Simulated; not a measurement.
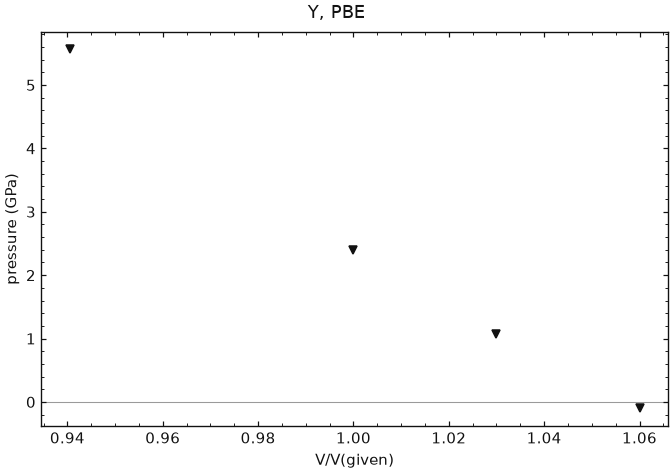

Plotted: pressure against V/V(given) for Y, space group Fm-3m (No. 225).

Cell as given: a = 3.514 Å, b = 3.514 Å, c = 3.514 Å, α = 60.00°, β = 60.00°, γ = 60.00°; 1 atom.

Method: periodic Kohn-Sham DFT of a crystal at fixed atoms, scaled to the stated factor times the given cell; pressure positive in compression. Level: PBE.

method frozen-core PAW; relativity scalar; k mesh 13×13×13; occupations Fermi–Dirac; smearing width 0.05 eV; wave cutoff 420 eV; PAW set soft_2.

V(given) is 30.69 Å³/atom.

The point at V/V(given) 0.970 is left out of the plot. What does the calculation give there?

```json
{"V/V(given)": "0.970", "pressure (GPa)": "3.899"}
```

Run times: 5 timed runs behind this needed 1.7 to 7.2 s of wall time each (median 1.9 s), on one thread (processor not recorded). The program was a development build.
